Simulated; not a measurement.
## ZrO2: single-point calculation

ZrO2 (12 atoms in the cell), computed with DFT PBE, scalar-relativistic, plane waves, PAW, no spin polarisation.

The structure derives from a Materials Project entry. It belongs to a series of runs on one base structure; here: band edges sought over the zone. Figures and captions count atoms from 1; the log counts them from 0 in places.

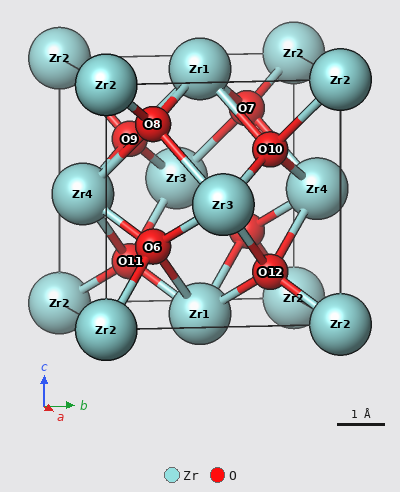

*The structure (ball-and-stick view of the cell of the calculation, seen slightly off an axis; atoms are numbered from 1 in the order of the input).*

### The input
```yaml
crystal:
  lattice:
    - [3.621000488, -3.621000488, 0.0]
    - [3.621000488, 3.621000488, 0.0]
    - [0.0, 0.0, 5.2824378129]
  atoms:
    - { symbol: Zr, position: [0.5, 0.5, 0.0] }
    - { symbol: Zr, position: [0.0, 0.0, 0.0] }
    - { symbol: Zr, position: [0.0, 0.5, 0.5] }
    - { symbol: Zr, position: [0.5, 0.0, 0.5] }
    - { symbol: O, position: [0.25, 0.75, 0.3071893825] }
    - { symbol: O, position: [0.75, 0.25, 0.3071893825] }
    - { symbol: O, position: [0.25, 0.75, 0.8071893825] }
    - { symbol: O, position: [0.75, 0.25, 0.8071893825] }
    - { symbol: O, position: [0.25, 0.25, 0.6928106175] }
    - { symbol: O, position: [0.75, 0.75, 0.6928106175] }
    - { symbol: O, position: [0.25, 0.25, 0.1928106175] }
    - { symbol: O, position: [0.75, 0.75, 0.1928106175] }
basis:
  ecutwfc: 420
kpoints:
  mp_grid: { grid: [6, 6, 4] }
  band_path: { path: [VBM, CBM], npoints: 2 }
hamiltonian:
  xc: pbe
scf:
  occupations: { method: gaussian, width: 0.02 }
output:
  forces: true
  stress: true
  eigenvalues: true
checkpoint:
  read: start.run
  write: ck
  compress: false
  write_wavefunctions: false
  write_every: 100000
```

Hardware: 2 threads of Intel Xeon @ 2.90GHz (Ice Lake), 192 GiB of memory available, shared host.

Run as:
```bash
dft run input.yaml --threads 2 --pin off --max-ram 5120MiB --backend cpu --events-out ev --progress --plain --runs-dir out
```

### The program's output
```
Engine: dft, x86_64-unknown-linux-gnu
Pseudopotentials: kind: paw
Pseudopotential: Zr, paw, valence charge 12, recommended cutoff 420 eV (normal), Zr.paw
Pseudopotential: O, paw, valence charge 6, recommended cutoff 420 eV (normal), O.paw
Functional definition: PBE
  parameter kappa = 0.804
  parameter beta = 0.06672455060314922
  exchange = pbe_x(kappa = kappa, mu = beta*pi^2/3)
  correlation = pbe_c(beta = beta)
Crystal: 12 atoms, lattice volume = 138.523 Å³
Basis set: ecut = 420 eV, 2697 PW (Γ), exchange–correlation on 72×72×72 points (8 copies of the dense FFT grid, shifted against one another)
Bands: 60, of which v1, the nominal top of the filled ones, is band 48 counted from 1 (47 counted from 0)
Symmetry: 32 space group operations
Space group: P42/nmc (ITA 137), of the structure as read, at distance tolerance 5.2e-5 Å
k-points: 30 of 144
Non-local potential: Zr, projectors of the file, l = 0: 3, l = 1: 2, l = 2: 2, l = 3: 2
Non-local potential: O, projectors of the file, l = 0: 2, l = 1: 2, l = 2: 1
PAW form: soft (Blöchl's): semilocal exchange-correlation on the pseudo side does not see the compensation charge
PAW one-centre angular grid: Zr, 590 points (default); XC on 64 Gauss nodes
PAW one-centre angular grid: O, 110 points (default); XC on 64 Gauss nodes
Initial density: read from a saved state, or passed on in memory by an earlier SCF of this step, an earlier step, the calling program or the single point that the run made first
Initial wavefunctions: pseudopotential atomic-orbital guess
Functional: x = pbe(κ = 0.804, μ = 0.2195149727645171), c = pbe(β = 0.06672455060314922)
iter 1 solved again at ethr=4.82e-9 eV; its pass at ethr=3.10e-3 eV (dr2=4.62e-6 eV) is discarded
SCF iter   1: F=—  HF=-21295.693973 eV  |F-HF|=—  |Δ(HF+E_count)|=         —  Δρ=1.21e-6  dr2=7.20e-10  ethr=4.82e-9  ⟨swp⟩=4.5  Hψ=12844  notcnv=0
preconditioner: auto → Resta (q_TF=auto, 2.567 Å⁻¹)  ε∞=4.2  [insulator: Δε(μ)=4.038 eV  Ē_g=16.615 eV  σ=0.020 eV  W_gap=1.00  n_scr=32 (ndim 8)  ℏωp=29.6 eV  f_vac=0.020  D(μ)=0.00/eV (n_scr^D=0)  ε∞_Penn≈4.2]
SCF iter   2: F=-21295.693975 eV  HF=-21295.693975 eV  |F-HF|=5.68e-10  |Δ(HF+E_count)|=   1.21e-6  Δρ=6.63e-7  dr2=2.73e-10  ethr=1.00e-12  ⟨swp⟩=6.6  Hψ=5679  notcnv=0
SCF 1 converged in 2 iterations: F = -21295.693975 eV  dr2 = 2.73e-10
  greatest PAW one-centre occupation: 0.995 electrons in one spin orbital (limit 2), on the Zr atom at site 3 (counted from 0), in its partial waves of l = 0
NSCF: frozen V_eff on 40 k-points
NSCF: frozen V_eff on 40 k-points
NSCF: frozen V_eff on 40 k-points
NSCF: frozen V_eff on 40 k-points
NSCF: frozen V_eff on 3 k-points
NSCF: frozen V_eff on 17 k-points
NSCF: frozen V_eff on 8 k-points
NSCF: frozen V_eff on 16 k-points
NSCF: frozen V_eff on 16 k-points
NSCF: frozen V_eff on 3 k-points
NSCF: frozen V_eff on 11 k-points
NSCF: frozen V_eff on 3 k-points
NSCF: frozen V_eff on 3 k-points
SCF converged after 2 iterations
Free energy (F): -21295.693975 eV
Harris-Foulkes:  -21295.693975 eV  (|F-HF|=5.68e-10)
Internal energy: -21295.693975 eV  (E = F + TS)
E sigma→0 (E₀):  -21295.693975 eV
Fermi energy:    12.747536 eV
--- Per-component energies (eV) ---
  E_band       = -325.482356
  E_kinetic    = 2744.742122
  E_local      = -4783.963977  (includes V_loc(G=0)·N_el)
  E_nonlocal   = 686.020975
  E_hartree    = 1578.045302
  E_xc         = -1245.879244
  E_vxc        = -1528.589809  (∫ρ·V_xc dr)
  E_paw        = -13075.330074  (= ΣΔE_a)
  E_vpaw       = -599.802680  (= ΣTr[D̂ρ^β])
  E_aug_tail   = 0.020080  (compensation charges beyond the density's cutoff)
  E_ewald      = -7199.349159
  E_smearing   = -0.000000  (= −TS)
  E_closure    = 0.000000  (closes the sum)
  Σ components = -21295.693975   (vs F -21295.693975, Δ=0.00e0)
--- Forces (eV/Å), atoms counted from 1 ---
  atom   1  Zr    -0.00000000     0.00000000    -0.00000000
  atom   2  Zr    -0.00000000     0.00000000     0.00000000
  atom   3  Zr    -0.00000000    -0.00000000    -0.00000000
  atom   4  Zr    -0.00000000    -0.00000000     0.00000000
  atom   5  O     -0.00000000     0.00000000     0.00056382
  atom   6  O     -0.00000000     0.00000000     0.00056382
  atom   7  O      0.00000000     0.00000000     0.00056382
  atom   8  O      0.00000000     0.00000000     0.00056382
  atom   9  O      0.00000000    -0.00000000    -0.00056382
  atom  10  O      0.00000000    -0.00000000    -0.00056382
  atom  11  O     -0.00000000     0.00000000    -0.00056382
  atom  12  O     -0.00000000     0.00000000    -0.00056382
  max |Σ_I F_I| component: 4.12e-18 eV/Å
--- Stress (GPa, compression-positive) ---
        0.007332      -0.000000       0.000000
        0.000000       0.007332       0.000000
        0.000000       0.000000       0.019792
  P = ⅓ Tr σ = 0.0115 GPa (0.115 kbar)
--- Band table (eV; the first three rows and the last of 30) ---
  k-point 0: bands = ["-36.7424", "-36.6973", "-36.6891", "-36.6891", "-15.2933", "-15.2933", "-15.2355", "-14.8815", "-14.8815", "-14.7750", "-14.7750", "-14.7492", "-14.7492", "-14.6657", "-14.6196", "-14.6196", "-6.6843", "-5.5153", "-5.2881", "-5.2881", "-4.9885", "-4.7321", "-4.7321", "-4.6842", "5.7108", "5.7108", "6.0683", "6.2442", "6.4386", "6.4386", "8.0644", "8.0644", "8.1857", "8.1857", "8.4169", "8.4169", "9.3908", "9.3908", "9.6636", "9.6636", "9.8779", "9.9594", "9.9594", "10.1900", "10.1900", "10.5637", "10.6327", "10.6327", "14.7662", "15.2897", "15.7807", "15.7807", "15.8839", "16.1517", "16.2336", "16.2336", "16.8350", "16.8350", "17.2446", "17.2446"]
  k-point 1: bands = ["-36.7358", "-36.7039", "-36.6891", "-36.6891", "-15.2361", "-15.2361", "-15.1603", "-14.9452", "-14.9452", "-14.7762", "-14.7762", "-14.7586", "-14.7305", "-14.7305", "-14.6387", "-14.6387", "-6.4520", "-5.4021", "-5.2678", "-5.2018", "-5.2018", "-4.8089", "-4.8089", "-4.8077", "6.0014", "6.0014", "6.4993", "6.6029", "6.6029", "6.7848", "7.7064", "7.7064", "7.8540", "7.8540", "8.4092", "8.4092", "9.1317", "9.3538", "9.3538", "9.6559", "9.6559", "9.7358", "9.8360", "9.8360", "10.4689", "10.4689", "10.6692", "10.6692", "14.9083", "15.5177", "15.6939", "15.8004", "15.8004", "16.1107", "16.3304", "16.3304", "16.8677", "16.8677", "17.1502", "17.1502"]
  k-point 2: bands = ["-36.7199", "-36.7199", "-36.6891", "-36.6891", "-15.0939", "-15.0939", "-15.0939", "-15.0939", "-14.9682", "-14.9682", "-14.7773", "-14.7773", "-14.6887", "-14.6887", "-14.6809", "-14.6809", "-5.8789", "-5.8789", "-5.1138", "-5.1138", "-5.0006", "-5.0006", "-5.0006", "-5.0006", "6.6117", "6.6117", "6.9804", "6.9804", "6.9963", "6.9963", "7.2326", "7.2326", "7.6802", "7.6802", "8.1385", "8.1385", "8.9930", "8.9930", "8.9930", "8.9930", "9.2186", "9.2186", "10.1272", "10.1272", "10.6083", "10.6083", "10.7066", "10.7066", "15.2777", "15.2777", "15.8139", "15.8139", "15.9447", "15.9447", "16.4323", "16.4323", "16.9794", "16.9794", "16.9794", "16.9794"]
  k-point 29: bands = ["-36.7044", "-36.7044", "-36.7044", "-36.7044", "-15.2384", "-15.2384", "-15.2384", "-15.2384", "-14.7354", "-14.7354", "-14.7354", "-14.7354", "-14.6675", "-14.6675", "-14.6675", "-14.6675", "-5.7737", "-5.7737", "-5.7737", "-5.7737", "-4.7472", "-4.7472", "-4.7472", "-4.7472", "6.9984", "6.9984", "6.9984", "6.9984", "7.3525", "7.3525", "7.3525", "7.3525", "8.4001", "8.4001", "8.4001", "8.4001", "8.9837", "8.9837", "8.9837", "8.9837", "9.4366", "9.4366", "9.4366", "9.4366", "9.9335", "9.9335", "9.9335", "9.9335", "15.2392", "15.2392", "15.2392", "15.2392", "15.5864", "15.5864", "15.5864", "15.5864", "16.9967", "16.9967", "16.9967", "16.9967"]
```

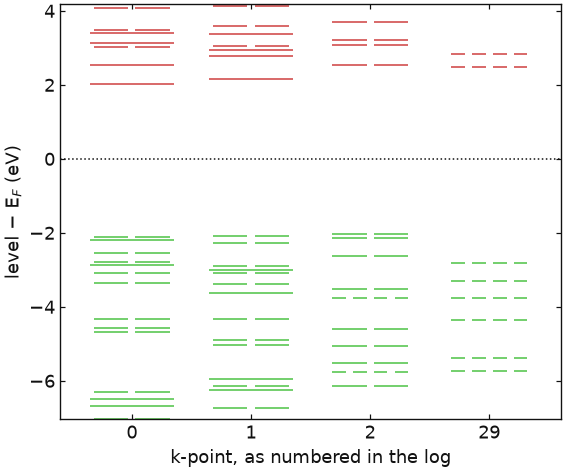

*Kohn–Sham levels near the Fermi level (dotted) at the few k-points that the log prints; levels within 0.02 eV of each other stand side by side.*

Among these points the highest filled and lowest empty levels are 4.06 eV apart; the gap on the full mesh, 4.04 eV, has an edge at a point that isn't printed.

### Summary

- outcome: converged
- space group (tolerance 0.01 Å): P4₂/nmc (137)
- electrons treated: 96
- free energy: −21295.6940 eV
- Fermi energy: 12.748 eV
- gap on the k-point mesh: 4.04 eV
- gap on the band path: 4.03 eV
- pressure: 0.01 GPa
- largest force (length of the vector): 0.001 eV/Å
- wall time: 31 s (CPU time 60 s)
- peak memory: 0.57 GiB
